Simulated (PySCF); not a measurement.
## Energy of PbTe along an even scaling of the cell

System: PbTe (Fm-3m, 2 atoms in the cell).
Method: Kohn-Sham DFT of a periodic cell in Gaussian orbitals, PBEsol, DZVP-MOLOPT-SR/GTH-PBE, no spin polarisation (PySCF 2.14.0).

The 7 runs differ only in the geometry, by an even scaling of the cell at fixed fractional positions. The structure derives from an entry of the Crystallography Open Database.

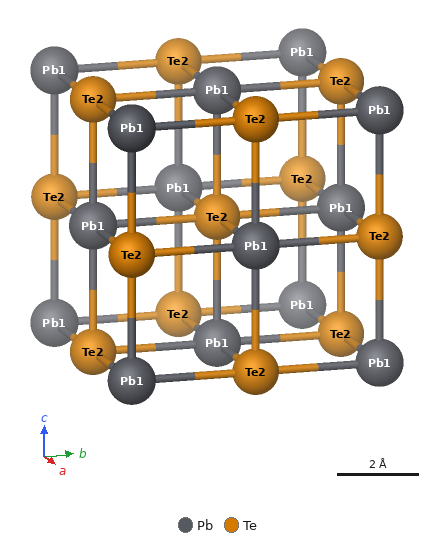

Figure 1. The structure of run 4 (ball-and-stick view of the cell 4 times as large as that of the calculation, set on its symmetry axes, seen slightly off an axis; atoms are numbered from 1 in the order of the input). An atom can appear more than once, as a periodic image.

## Input of run 4
```python
import json
import numpy as np
from pyscf.pbc import gto, scf, dft, df

cell = gto.Cell()
cell.basis = {'Pb': 'DZVP-MOLOPT-SR-GTH-q4', 'Te': 'DZVP-MOLOPT-SR-GTH-q6'}
cell.pseudo = {'Pb': 'GTH-PBE-q4', 'Te': 'GTH-PBE-q6'}
cell.fromfile('TePb.cif')
cell.ke_cutoff = 58  # hartree
cell.exp_to_discard = 0.02
cell.precision = 1e-08
cell.space_group_symmetry = True
cell.symmorphic = False
cell.max_memory = 5040  # MB
cell.verbose = 4
cell.build()

res = {}
kpts = cell.make_kpts([6, 6, 6], space_group_symmetry=True, time_reversal_symmetry=True)
cell.space_group_symmetry = False  # the mesh holds the operations; no search on the supercells of the integral code
mf = dft.KRKS(cell, kpts, xc='pbesol')
mf = mf.multigrid_numint()
mf = mf.smearing(sigma=0.00183747, method='fermi')  # hartree
mf.conv_tol = 1e-07
mf.max_cycle = 60

mf.kernel()
res.update(converged=bool(mf.converged), e_tot=mf.e_tot, nelec=cell.nelectron, nao=cell.nao, mesh=list(map(int, cell.mesh)), a=cell.lattice_vectors().tolist(), coords=cell.atom_coords().tolist(),
           mo_energy=[np.real(x).tolist() for x in mf.mo_energy], mo_occ=[np.real(x).tolist() for x in mf.mo_occ])
res.update(e_free=mf.e_free, e_zero=mf.e_zero)
res.update(kpts=kpts.kpts_scaled_ibz.tolist(), weights=kpts.weights_ibz.tolist())
res['parts'] = {k: float(np.real(v)) for k, v in mf.scf_summary.items() if np.isscalar(v)}
json.dump(res, open('results.json', 'w'))
if not mf.converged:
    raise SystemExit('SCF not converged')

print('levels (eV)')
for i, kp in enumerate(res['kpts'][:40]):
    print('k %7.4f %7.4f %7.4f  ' % tuple(kp), ' '.join('%.3f' % (x * 27.211386) for x in res['mo_energy'][i][:10]))

mf = mf.to_khf()  # unfold to the whole mesh
kpts = mf.kpts
# Mulliken populations
dm, s = np.asarray(mf.make_rdm1()), np.asarray(mf.get_ovlp())
sites = cell.aoslice_by_atom()[:, 2:]
tot = np.einsum('kij,kji->i', dm, s).real / len(kpts)
res['mulliken'] = [cell.atom_charge(i) - tot[a0:a1].sum() for i, (a0, a1) in enumerate(sites)]
print('Mulliken charges', np.round(res['mulliken'], 5))
res['done'] = True
json.dump(res, open('results.json', 'w'))
```

## File TePb.cif of run 4
```
data_TePb
_cell_length_a 4.56932402
_cell_length_b 4.56932402
_cell_length_c 4.56932402
_cell_angle_alpha 60.00000000
_cell_angle_beta 60.00000000
_cell_angle_gamma 60.00000000
_space_group_name_H-M_alt 'P1'
_space_group_name_Hall 'P 1'
_space_group_IT_number 1
loop_
_space_group_symop_operation_xyz
'x,y,z'
loop_
_atom_site_label
_atom_site_type_symbol
_atom_site_symmetry_multiplicity
_atom_site_Wyckoff_symbol
_atom_site_fract_x
_atom_site_fract_y
_atom_site_fract_z
_atom_site_occupancy
Pb1 Pb 1 a 0.0000000000 0.0000000000 0.0000000000 1
Te1 Te 1 a 0.5000000000 0.5000000000 0.5000000000 1
```

Command:
```bash
OMP_NUM_THREADS=4 python -u run.py > log
```

Lattice vectors (Å) and fractional positions of run 4:
```
   0.000000    3.231000    3.231000
   3.231000    0.000000    3.231000
   3.231000    3.231000    0.000000
Pb  0.000000  0.000000  0.000000
Te  0.500000  0.500000  0.500000
```

Run 3 has the same physical settings and fractional positions; its lattice vectors (Å) are:
```
   0.000000    3.209315    3.209315
   3.209315    0.000000    3.209315
   3.209315    3.209315    0.000000
```

## Results, with one run withheld

| run | volume per atom (Å³) | free energy per atom, from the lowest run given (meV) | gap on the mesh (eV) |
| --- | --- | --- | --- |
| 1 | 31.706 | 36.11 | 0.50 |
| 2 | 32.380 | 20.11 | 0.54 |
| 3 | 33.055 | ? | ? |
| 4 | 33.730 | 2.54 | 0.63 |
| 5 | 34.404 | 0.00 | 0.67 |
| 6 | 35.079 | 1.05 | 0.70 |
| 7 | 35.753 | 5.31 | 0.73 |

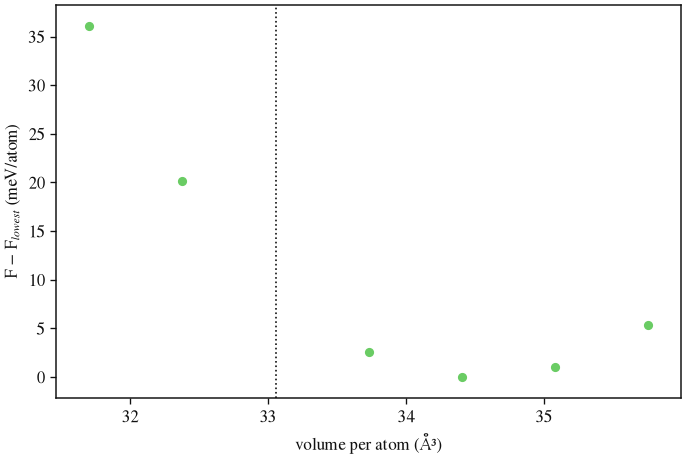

Figure 2. Free energy per atom of the runs given; the dotted line marks run 3.

Estimate the energy of run 3 from the others.

A cubic polynomial in V^(−2/3) (the Birch–Murnaghan form), fitted to the 6 runs given, misses them by under 0.01 meV per atom. With x = V^(−2/3) − 0.09567 Å⁻², it reads F = 2.1343 + 3213 x + 1.1792e+06 x² + 3.7552e+06 x³ (meV per atom). At run 3 it gives 9.09 meV per atom, and the run itself gives 9.09. The fit has its minimum at 34.534 Å³ per atom, where V d²F/dV² gives 42.7 GPa: the bulk modulus at this level, since symmetry fixes the shape and the positions. The gap on the mesh goes, without turning, from 0.50 eV in run 1 to 0.73 eV in run 7; run 3 has 0.59 eV. These are gaps of this functional on this mesh, which can miss the band edges; they aren't the measured gap.

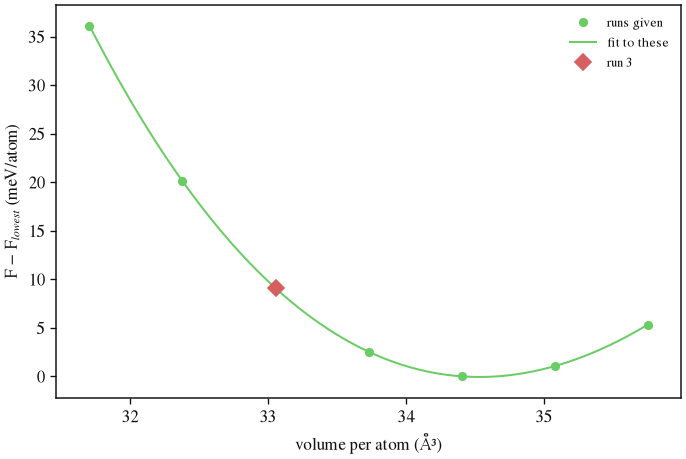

Figure 3. The fit and the withheld run.

## Output, shortened to warnings, some set-up lines, iterations and results (run 3)
```
k-points in IBZ                         weights
[...]
cycle= 1 E= -11.7383350505673  delta_E= -0.121  |g|= 0.199  |ddm|=  9.2
cycle= 2 E= -11.7381892455408  delta_E= 0.000146  |g|= 0.195  |ddm|= 1.41
cycle= 3 E= -11.7402034186359  delta_E= -0.00201  |g|= 0.0147  |ddm|= 0.727
cycle= 4 E= -11.7402164867669  delta_E= -1.31e-05  |g|= 0.000286  |ddm|= 0.0609
cycle= 5 E= -11.7402164888016  delta_E= -2.03e-09  |g|= 1.85e-06  |ddm|= 0.00102
    sigma = 0.00183747  Optimized mu = 0.20594557688  entropy = 0.00148324459996
nelec by numeric integration = 10.0
    Total E(T) = -11.7402164888413  Free energy = -11.7402192142588  E0 = -11.74021785155
Extra cycle  E= -11.7402164888413  delta_E= -3.97e-11  |g|= 2.25e-06  |ddm|= 1.44e-05
converged SCF energy = -11.7402164888413
levels (eV)
k  0.0000  0.0000  0.0000   -6.851 -0.184 3.919 3.919 3.919 9.523 9.523 9.523 11.073 11.073
k  0.5000  0.5000 -0.0000   -5.189 -1.998 0.518 2.344 2.344 8.334 11.034 11.034 12.258 15.609
k  0.5000  0.5000  0.5000   -5.359 -3.395 4.281 4.281 5.309 5.897 6.428 6.428 14.439 16.581
k  0.6667  0.6667  0.0000   -5.733 -1.875 2.193 2.665 2.665 8.773 9.662 10.415 10.415 14.932
k  0.6667  0.6667  0.3333   -5.101 -2.937 1.209 3.202 3.515 8.275 8.283 11.031 11.754 14.494
k  0.6667  0.6667  0.6667   -5.949 -2.466 4.131 4.131 4.876 6.705 7.038 7.038 12.852 13.648
k  0.8333  0.5000  0.3333   -5.054 -2.571 0.865 1.738 3.951 8.094 9.640 11.559 11.602 14.424
k  0.8333  0.5000  0.5000   -5.254 -2.413 1.162 2.648 2.785 9.017 9.777 10.113 11.115 16.705
k  0.8333  0.6667  0.3333   -5.100 -2.943 1.745 1.874 4.835 6.685 9.954 10.308 12.386 12.709
k  0.8333  0.6667  0.5000   -5.491 -2.539 2.071 2.491 4.249 7.420 9.116 9.824 11.237 15.259
k  0.8333  0.8333 -0.0000   -6.541 -1.010 3.434 3.434 4.936 6.966 9.631 9.631 10.051 12.807
k  0.8333  0.8333  0.1667   -6.026 -1.990 3.235 3.296 3.983 7.492 8.812 8.897 10.323 14.540
k  0.8333  0.8333  0.3333   -5.339 -3.092 2.768 3.495 3.912 7.472 7.689 8.606 12.091 15.531
k  0.8333  0.8333  0.5000   -5.531 -2.867 2.432 4.124 4.676 6.704 6.849 9.343 12.893 13.720
k  0.8333  0.8333  0.6667   -6.235 -1.766 2.892 4.437 5.100 6.700 7.011 9.592 11.818 12.003
k  0.8333  0.8333  0.8333   -6.617 -0.973 3.965 3.965 4.309 8.238 8.435 8.435 11.496 11.745
Mulliken charges [ 0.21461 -0.21461]
```

Notes: Spin–orbit coupling is left out, which matters for Pb.

Run times: 7 timed runs behind this (inputs of 2 atoms) took 32 to 78 s of wall time each (median 33 s), on 4 threads of Arm Neoverse V1. The hosts were shared with other jobs.
